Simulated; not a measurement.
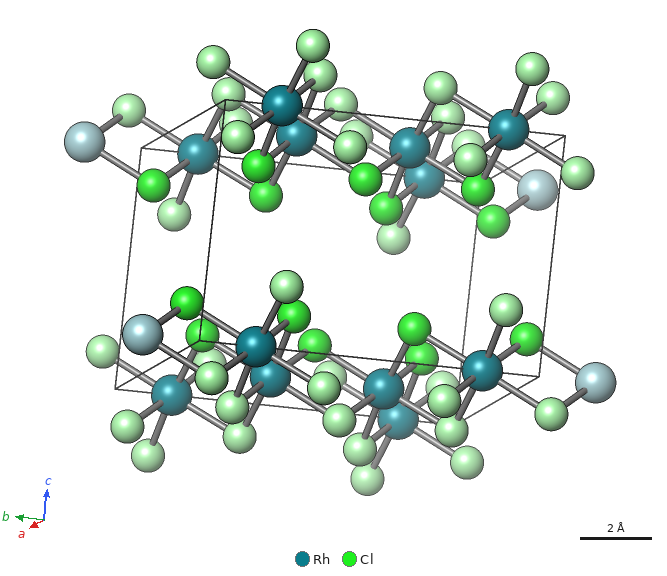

Ball-and-stick representation of a periodic structure, projected from a general direction. The frame is the conventional unit cell; atoms at its boundary are shown with their periodic copies. Bonded neighbours in the next cells are drawn too, in fainter colours.

RhCl3, space group C2/m (No. 12), a = 6.08 Å, b = 10.52 Å, c = 6.90 Å, α = 90.00°, β = 105.90°, γ = 90.00°.

Calculation details: DFT PBE, scalar-relativistic, plane waves, PAW; an energy cutoff of 420 eV, k-points about 0.24 Å⁻¹ apart, Gaussian smearing of 0.02 eV, no spin polarisation.

**What does the calculation say: metal or gapped?**

A semiconductor at this level, with a gap of 1.53 eV on the k-mesh (the true edges may lie between mesh points, so the gap can be somewhat smaller).

The structure comes from a structure listed in the Materials Project. The structure drawn was relaxed with DFT PBE, scalar-relativistic, plane waves, PAW.

The PBE cell relaxation behind this (8 atoms in its input) took 57 s of wall time on one thread of Intel Xeon Platinum 8488C (Sapphire Rapids). The host was shared, and the program was a development build.
